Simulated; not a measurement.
**Run report: Zr$_{2}$AlC, band-structure calculation**

Zr$_{2}$AlC (8 atoms in the cell), computed with DFT PBEsol, scalar-relativistic, plane waves, PAW, no spin polarisation.

The structure derives from a Materials Project entry. Figures and captions count atoms from 1; the log counts them from 0 in places.

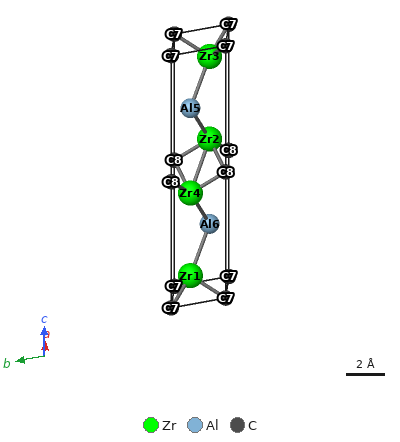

Figure 1. The structure as given in the input (ball-and-stick view of the cell of the calculation, seen at an oblique angle; atoms are numbered from 1 in the order of the input).

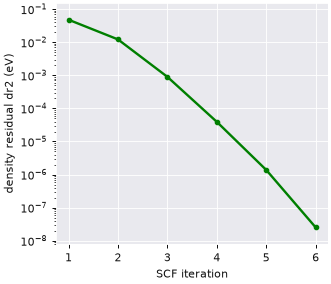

Figure 2. Convergence of the self-consistent field: density residual dr2 against the SCF iteration. The residual falls at every step.

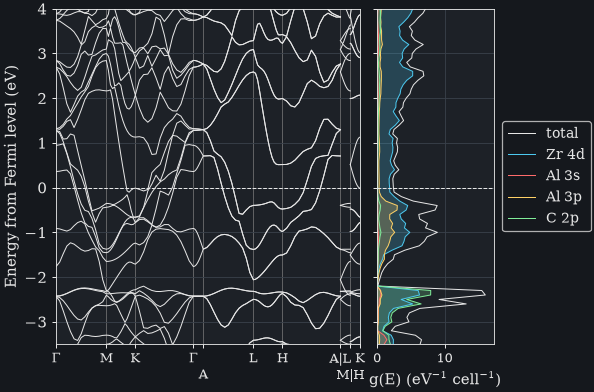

Figure 3. Band structure along Γ–M–K–Γ–A–L–H–A|L–M|H–K and density of states (projected on Löwdin-orthogonalised atomic shells), with energies from the Fermi level. Bands cross the Fermi level: a metal at this level of theory.

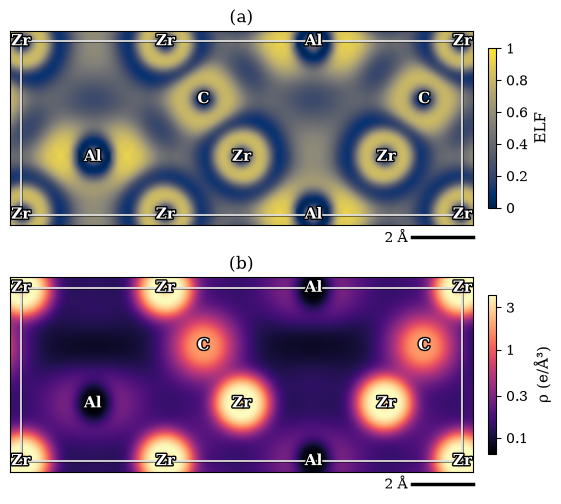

Figure 4. (a) ELF; (b) valence electron density on the (110) plane of the conventional cell. Zr–C (2.28 Å): ρ at the midpoint is about 0.52 e/Å³; the ELF peaks at about 0.75 in the valence shell of C, 0.7 Å from its nucleus, and drops to about 0.20 between the two atoms; a polar contact without a shared pair, in a metal. Zr–Al (3.04 Å): ρ is about 0.18 e/Å³ halfway; the ELF peaks at about 0.80 in the valence shell of Al, 1.0 Å from its nucleus, and drops to about 0.15 between the two atoms; no localised pair between them. Zr–Zr (3.15 Å): ρ at the midpoint is about 0.2 e/Å³; the ELF is about 0.15 at the midpoint (no shared electron pair). Away from the nuclei the density in this plane falls to 0.09 e/Å³ at its lowest. The strong features right at Zr lie inside the PAW spheres (semicore, d or f shells) and say nothing about bonding. The fields are those of the smooth PAW valence density.

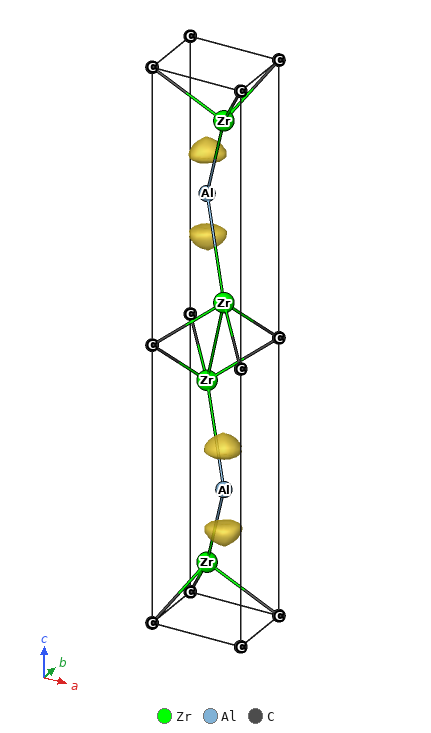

Figure 5. Isosurface of the ELF at 0.85 (yellow), seen slightly off an axis. Only the valence region is drawn (cores and ρ < 0.01 e/Å³ removed). Sticks mark near contacts. The outline is the cell set on symmetry axes. Values along the shortest contacts: Zr–C (2.28 Å): the ELF peaks at about 0.75 in the valence shell of C, 0.7 Å from its nucleus, and drops to about 0.20 between the two atoms (no shared pair; the contact is polar). Zr–Al (3.04 Å): the ELF peaks at about 0.80 in the valence shell of Al, 1.0 Å from its nucleus, and drops to about 0.15 between the two atoms (no localised pair between them).

The input and output of the run follow.

**Input**
```yaml
crystal:
  lattice:
    - [3.2897760436, 0.0, 0.0]
    - [-1.6448880218, 2.8490296265, 0.0]
    - [0.0, 0.0, 14.5160254828]
  atoms:
    - { symbol: Zr, position: [0.3333333333, 0.6666666667, 0.0863599366] }
    - { symbol: Zr, position: [0.6666666667, 0.3333333333, 0.5863599366] }
    - { symbol: Zr, position: [0.6666666667, 0.3333333333, 0.9136400634] }
    - { symbol: Zr, position: [0.3333333333, 0.6666666667, 0.4136400634] }
    - { symbol: Al, position: [0.3333333333, 0.6666666667, 0.75] }
    - { symbol: Al, position: [0.6666666667, 0.3333333333, 0.25] }
    - { symbol: C, position: [0.0, 0.0, 0.0] }
    - { symbol: C, position: [0.0, 0.0, 0.5] }
basis:
  ecutwfc: 420
kpoints:
  mp_grid: { grid: [12, 12, 4] }
  band_path:
    path:
      - [[0.0, 0.0, 0.0], [0.5, 0.0, 0.0], [0.33333333, 0.33333333, 0.0], [0.0, 0.0, 0.0], [0.0, 0.0, 0.5], [0.5, 0.0, 0.5], [0.33333333, 0.33333333, 0.5], [0.0, 0.0, 0.5]]
      - [[0.5, 0.0, 0.5], [0.5, 0.0, 0.0]]
      - [[0.33333333, 0.33333333, 0.5], [0.33333333, 0.33333333, 0.0]]
    npoints: 14
hamiltonian:
  xc: pbesol
scf:
  occupations: { method: gaussian, width: 0.1 }
  n_extra_bands: 20
output:
  forces: true
  stress: true
  eigenvalues: true
  populations: true
  dos: { projected: true, de: 0.02, nscf_kmesh: { grid: [18, 18, 6] } }
  bader: true
  write_density: true
  write_potential: true
  elf: true
  volumetric_format: npy
```

Launch command:
```bash
dft run input.yaml --threads 2 --pin off --max-ram 5120MiB --backend cpu --events-out ev --progress --plain --runs-dir out
```

**Log**
```
scf.n_extra_bands = 20 over 31 filled bands (N_el = 62.0): the run solves 51 bands
Engine: dft, aarch64-unknown-linux-gnu
Pseudopotentials: kind: paw
Pseudopotential: Zr, paw, valence charge 12, recommended cutoff 420 eV (normal), Zr.paw
Pseudopotential: Al, paw, valence charge 3, recommended cutoff 420 eV (normal), Al.paw
Pseudopotential: C, paw, valence charge 4, recommended cutoff 420 eV (normal), C.paw
Functional definition: PBEsol
  exchange = pbesol_x
  correlation = pbesol_c
Crystal: 8 atoms, lattice volume = 136.054 Å³
Basis set: ecut = 420 eV, 2701 PW (Γ), exchange–correlation on 48×48×200 points (8 copies of the dense FFT grid, shifted against one another)
Bands: 51, of which v1, the nominal top of the filled ones, is band 31 counted from 1 (30 counted from 0)
Symmetry: 24 space group operations
Space group: P63/mmc (ITA 194), of the structure as read, at distance tolerance 5.1e-5 Å
k-points: 57 of 576
Non-local potential: Zr, projectors of the file, l = 0: 3, l = 1: 2, l = 2: 2, l = 3: 2
Non-local potential: Al, projectors of the file, l = 0: 2, l = 1: 2, l = 2: 1
Non-local potential: C, projectors of the file, l = 0: 2, l = 1: 2, l = 2: 1
PAW form: soft (Blöchl's): semilocal exchange-correlation on the pseudo side does not see the compensation charge
PAW frozen core: Zr, regenerated for the run's functional, and the local potential with it (the file was generated under x = pbe(κ = 0.804, μ = 0.2195149727645171), c = pbe(β = 0.06672455060314922))
PAW frozen core: Al, regenerated for the run's functional, and the local potential with it (the file was generated under x = pbe(κ = 0.804, μ = 0.2195149727645171), c = pbe(β = 0.06672455060314922))
PAW frozen core: C, regenerated for the run's functional, and the local potential with it (the file was generated under x = pbe(κ = 0.804, μ = 0.2195149727645171), c = pbe(β = 0.06672455060314922))
PAW one-centre angular grid: Zr, 590 points (default); XC on 64 Gauss nodes
PAW one-centre angular grid: Al, 110 points (default); XC on 64 Gauss nodes
PAW one-centre angular grid: C, 110 points (default); XC on 64 Gauss nodes
Initial density: superposition of atomic densities (neutral atoms: chi_scale 0, normalization atom), corrected by the library's trained network
Initial wavefunctions: pseudopotential atomic-orbital guess
Functional: x = pbesol(κ = 0.804, μ = 0.12345679012345678), c = pbesol(β = 0.046)
SCF iter   1: F=—  HF=-18062.692689 eV  |F-HF|=—  |Δ(HF+E_count)|=         —  Δρ=4.60e-3  dr2=4.80e-2  ethr=1.77e-3  ⟨swp⟩=5.5  Hψ=11921  notcnv=0  defer=206
preconditioner: auto → Kerker (q_TF=auto, 2.393 Å⁻¹)  [metal: Δε(μ)=0.023 eV  Ē_g=7.725 eV  σ=0.100 eV  W_gap=0.13  n_scr=40 (ndim 8)  ℏωp=17.4 eV  f_vac=0.000  D(μ)=2.57/eV (n_scr^D=8)]
SCF iter   2: F=—  HF=-18062.683062 eV  |F-HF|=—  |Δ(HF+E_count)|=   9.63e-3  Δρ=2.39e-3  dr2=1.22e-2  ethr=7.75e-5  ⟨swp⟩=1.0  Hψ=3363  notcnv=0  defer=251
SCF iter   3: F=—  HF=-18062.679851 eV  |F-HF|=—  |Δ(HF+E_count)|=   3.21e-3  Δρ=6.15e-4  dr2=9.00e-4  ethr=1.97e-5  ⟨swp⟩=2.4  Hψ=3028  notcnv=0  defer=251
SCF iter   4: F=—  HF=-18062.679648 eV  |F-HF|=—  |Δ(HF+E_count)|=   2.03e-4  Δρ=1.64e-4  dr2=3.93e-5  ethr=1.45e-6  ⟨swp⟩=2.0  Hψ=2997  notcnv=0  defer=251
SCF iter   5: F=—  HF=-18062.679600 eV  |F-HF|=—  |Δ(HF+E_count)|=   4.77e-5  Δρ=2.82e-5  dr2=1.38e-6  ethr=6.34e-8  ⟨swp⟩=2.1  Hψ=3128  notcnv=0  defer=251
SCF iter   6: F=-18062.679600 eV  HF=-18062.679600 eV  |F-HF|=1.04e-8  |Δ(HF+E_count)|=   2.38e-7  Δρ=4.39e-6  dr2=2.53e-8  ethr=1.61e-10  ⟨swp⟩=11.8  Hψ=20126  notcnv=0
SCF 1 converged in 6 iterations: F = -18062.679600 eV  dr2 = 2.53e-8
  greatest PAW one-centre occupation: 0.996 electrons in one spin orbital (limit 2), on the Zr atom at site 3 (counted from 0), in its partial waves of l = 0
NSCF: frozen V_eff on 129 k-points
NSCF: frozen V_eff on 148 k-points
SCF converged after 6 iterations
Free energy (F): -18062.679600 eV
Harris-Foulkes:  -18062.679600 eV  (|F-HF|=1.04e-8)
Internal energy: -18062.667505 eV  (E = F + TS)
E sigma→0 (E₀):  -18062.673552 eV
Entropy (-TS):   -0.012095 eV (-1.512 meV/atom)
Fermi energy:    11.789049 eV
--- Per-component energies (eV) ---
  E_band       = -382.385712
  E_kinetic    = 1559.213347
  E_local      = -4267.201320  (includes V_loc(G=0)·N_el)
  E_nonlocal   = 396.323256
  E_hartree    = 1608.534462
  E_xc         = -819.775086
  E_vxc        = -943.249351  (∫ρ·V_xc dr)
  E_paw        = -12698.536330  (= ΣΔE_a)
  E_vpaw       = -344.540525  (= ΣTr[D̂ρ^β])
  E_aug_tail   = 0.000101  (compensation charges beyond the density's cutoff)
  E_ewald      = -3841.969295
  E_core_change = 0.743361  (= ΣΔE_core)
  E_smearing   = -0.012095  (= −TS)
  E_closure    = 0.000000  (closes the sum)
  Σ components = -18062.679600   (vs F -18062.679600, Δ=0.00e0)
--- Forces (eV/Å), atoms counted from 1 ---
  atom   1  Zr    -0.00000000     0.00000000    -0.00047499
  atom   2  Zr     0.00000000    -0.00000000    -0.00047499
  atom   3  Zr    -0.00000000    -0.00000000     0.00047499
  atom   4  Zr     0.00000000     0.00000000     0.00047499
  atom   5  Al     0.00000000     0.00000000     0.00000000
  atom   6  Al    -0.00000000    -0.00000000     0.00000000
  atom   7  C      0.00000000    -0.00000000     0.00000000
  atom   8  C     -0.00000000    -0.00000000     0.00000000
  max |Σ_I F_I| component: 8.10e-18 eV/Å
--- Stress (GPa, compression-positive) ---
       -0.022491      -0.000000       0.000000
       -0.000000      -0.022491       0.000000
        0.000000       0.000000      -0.008245
  P = ⅓ Tr σ = -0.0177 GPa (-0.177 kbar)
--- Band table (eV; the first three rows and the last of 57) ---
  k-point 0: bands = ["-36.2782", "-36.2781", "-36.1795", "-36.1793", "-14.8215", "-14.8145", "-14.1586", "-14.1502", "-14.0466", "-14.0466", "-14.0464", "-14.0464", "-13.9701", "-13.9701", "-13.9699", "-13.9699", "1.5270", "1.6147", "4.8193", "5.2644", "6.8544", "7.5142", "9.3585", "9.3585", "9.3646", "9.3646", "10.0255", "10.8761", "12.1492", "12.7344", "13.0677", "13.0677", "13.1052", "13.1052", "14.4831", "14.4831", "14.6333", "14.6333", "15.5301", "15.5301", "15.6759", "15.6759", "15.8383", "15.9960", "16.2926", "18.1852", "18.1852", "18.2038", "18.3806", "18.8719", "18.8719"]
  k-point 1: bands = ["-36.2782", "-36.2781", "-36.1794", "-36.1793", "-14.8205", "-14.8155", "-14.1573", "-14.1514", "-14.0466", "-14.0466", "-14.0464", "-14.0464", "-13.9701", "-13.9701", "-13.9699", "-13.9699", "1.5393", "1.6013", "4.8746", "5.1852", "6.9583", "7.4188", "9.3593", "9.3593", "9.3637", "9.3637", "10.1373", "10.7230", "12.2716", "12.6715", "13.0730", "13.0730", "13.0996", "13.0996", "14.5032", "14.5032", "14.6091", "14.6091", "15.5526", "15.5526", "15.6554", "15.6554", "15.8564", "15.9600", "16.4437", "17.4739", "18.2685", "18.2685", "18.7463", "18.7463", "19.2411"]
  k-point 2: bands = ["-36.2782", "-36.2782", "-36.1794", "-36.1794", "-14.8180", "-14.8180", "-14.1544", "-14.1544", "-14.0465", "-14.0465", "-14.0465", "-14.0465", "-13.9700", "-13.9700", "-13.9700", "-13.9700", "1.5697", "1.5697", "5.0189", "5.0189", "7.1922", "7.1922", "9.3615", "9.3615", "9.3615", "9.3615", "10.4132", "10.4132", "12.4973", "12.4973", "13.0862", "13.0862", "13.0862", "13.0862", "14.5541", "14.5541", "14.5541", "14.5541", "15.6049", "15.6049", "15.6049", "15.6049", "15.9025", "15.9025", "16.8485", "16.8485", "18.4878", "18.4878", "18.4878", "18.4878", "20.2280"]
  k-point 56: bands = ["-36.1441", "-36.1441", "-36.1440", "-36.1440", "-14.6479", "-14.6479", "-14.6048", "-14.6048", "-14.6037", "-14.6037", "-14.3691", "-14.3691", "-14.1913", "-14.1913", "-14.1887", "-14.1887", "2.4282", "2.4282", "8.2932", "8.2932", "8.3454", "8.3454", "9.4226", "9.4226", "9.4543", "9.4543", "10.2834", "10.2834", "10.8074", "10.8074", "11.3106", "11.3106", "12.3054", "12.3054", "13.7819", "13.7819", "15.0150", "15.0150", "15.2125", "15.2125", "15.6433", "15.6433", "16.9897", "16.9897", "17.4475", "17.4475", "18.6062", "18.6062", "19.0493", "19.0493", "19.6649"]
--- Löwdin populations: 8 sites ---
  site symbol       q [e]
     0     Zr     11.4137
     1     Zr     11.4137
     2     Zr     11.4137
     3     Zr     11.4137
     4     Al      3.3882
     5     Al      3.3882
     6      C      4.6550
     7      C      4.6550
  spilling = 0.004175 (of n_electrons = 62.000000)
--- Bader charges: 8 sites ---
  site symbol  charge [e]  shift [e]
     0     Zr      1.4008     0.0007
     1     Zr      1.4008     0.0007
     2     Zr      1.4008     0.0007
     3     Zr      1.4008     0.0007
     4     Al     -0.7565     0.0000
     5     Al     -0.7565     0.0000
     6      C     -2.0451     0.0014
     7      C     -2.0451     0.0014
  estimated error of the sums over rays = 4.7e-4 e
```

**File bader_charges.tsv**
```
# site	symbol	x_ang	y_ang	z_ang	partial_charge_e	electrons	volume_ang3	relative_density_drop	shared_charge_e	partial_wave_shift_e
# quadrature_error_electrons = 4.7e-4
0	Zr	0.0000	1.8994	1.2536	1.40080	38.59920	14.99	-	1.40080	0.00069
1	Zr	1.6449	0.9497	8.5116	1.40081	38.59919	14.99	-	1.40081	0.00069
2	Zr	1.6449	0.9497	13.2624	1.40078	38.59922	14.99	-	1.40078	0.00069
3	Zr	0.0000	1.8994	6.0044	1.40078	38.59922	14.99	-	1.40078	0.00069
4	Al	0.0000	1.8994	10.8870	-0.75645	13.75645	24.44	-	-0.75645	0.00000
5	Al	1.6449	0.9497	3.6290	-0.75646	13.75646	24.44	-	-0.75646	0.00000
6	C	0.0000	0.0000	0.0000	-2.04512	8.04512	13.61	-	-2.04512	0.00139
7	C	0.0000	0.0000	7.2580	-2.04514	8.04514	13.61	-	-2.04514	0.00139
```

**File populations.tsv**
```
# site	symbol	l	j	q
# orbitals = lowdin
# n_electrons = 62.000000
# spilling = 0.004175
0	Zr	0_4S	-	1.921909
0	Zr	0_5S	-	0.498433
0	Zr	1_4P	-	5.974774
0	Zr	2_4D	-	3.018582
1	Zr	0_4S	-	1.921909
1	Zr	0_5S	-	0.498433
1	Zr	1_4P	-	5.974774
1	Zr	2_4D	-	3.018582
2	Zr	0_4S	-	1.921909
2	Zr	0_5S	-	0.498433
2	Zr	1_4P	-	5.974774
2	Zr	2_4D	-	3.018582
3	Zr	0_4S	-	1.921909
3	Zr	0_5S	-	0.498433
3	Zr	1_4P	-	5.974774
3	Zr	2_4D	-	3.018582
4	Al	0_3S	-	1.098597
4	Al	1_3P	-	2.289621
5	Al	0_3S	-	1.098597
5	Al	1_3P	-	2.289621
6	C	0_2S	-	1.290362
6	C	1_2P	-	3.364603
7	C	0_2S	-	1.290362
7	C	1_2P	-	3.364603
```

**Results in brief**

| quantity | value |
| --- | --- |
| outcome | converged |
| space group (tolerance 0.01 Å) | P6₃/mmc (194) |
| electrons treated | 62 |
| free energy | −18062.6796 eV |
| Fermi energy | 11.789 eV |
| gap on the k-point mesh | none (metallic) |
| pressure | −0.02 GPa |
| largest force (length of the vector) | under 0.001 eV/Å |
| hardware | 2 threads of Arm Neoverse V1, 24 GiB of memory available, shared host |
| wall time | 69 s (CPU time 2.3 min) |
| peak memory | 0.83 GiB |
